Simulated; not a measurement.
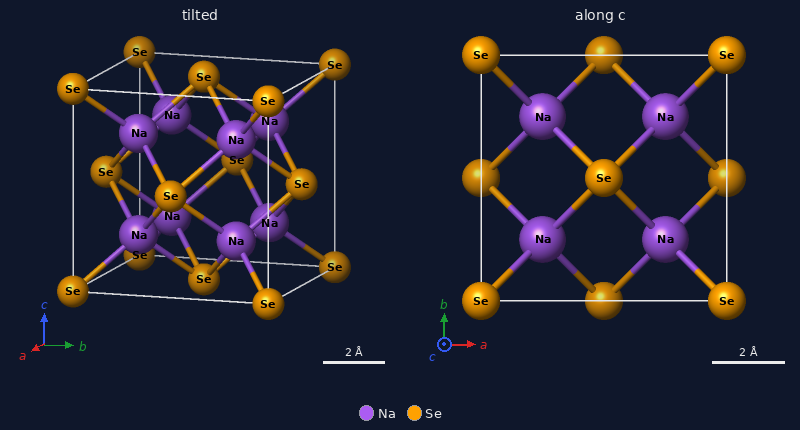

A ball-and-stick rendering, viewed slightly off an axis and along the c axis. The conventional unit cell is outlined; an atom on or near a face, edge or corner is repeated at each equivalent position. Cell: a = 6.85 Å, b = 6.85 Å, c = 6.85 Å, α = 90.00°, β = 90.00°, γ = 90.00°.

The initial geometry was a structure as deposited in the Crystallography Open Database. Earlier steps of the study may have refined or changed the cell and positions. An electronic-structure calculation with the program was run on it.

Q: What is this?

A: The formula is Na2Se. Space group Fm-3m (No. 225), lattice face-centred cubic. The arrangement is known as antifluorite. With Z = 4, the cell contains 8 Na, 4 Se. Each Na has four Se in a tetrahedral arrangement at about 3.0 Å. About every Se there are eight Na in a cubic arrangement at about 3.0 Å. The bonds build a three-dimensional framework.

Method used: DFT r2SCAN, scalar-relativistic, plane waves, PAW. It ran with an energy cutoff of 500 eV, k-points about 0.20 Å⁻¹ apart, Gaussian smearing of 0.02 eV, no spin polarisation.

Q: What is the electronic character?

A: A semiconductor at this level, with a gap of 2.58 eV, direct.

Q: Predict the Bader charges.

A: Na +0.83 e; Se -1.66 e.

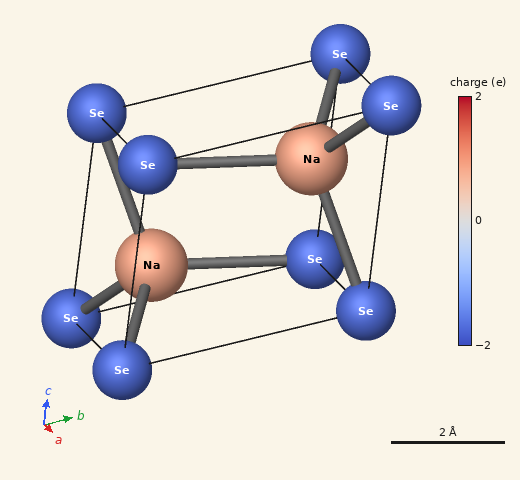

The atoms coloured by those charges. The run's cell of 3 atoms is drawn, so axes and origin can differ from the first picture.

Q: Does this geometry sit at a stationary point of the energy?

A: No. All forces vanish to within 0.01 eV/Å. The pressure is -0.7 GPa, so the cell would contract.

The r2SCAN single point behind this (3 atoms in its input) took 36 s (wall time) on one thread of Arm Neoverse V1. The command was `dft run input.yaml --threads 1 --pin off --max-ram 2560MiB --backend cpu --events-out ev --progress --plain --runs-dir out`. The host was shared, and the program was a development build.
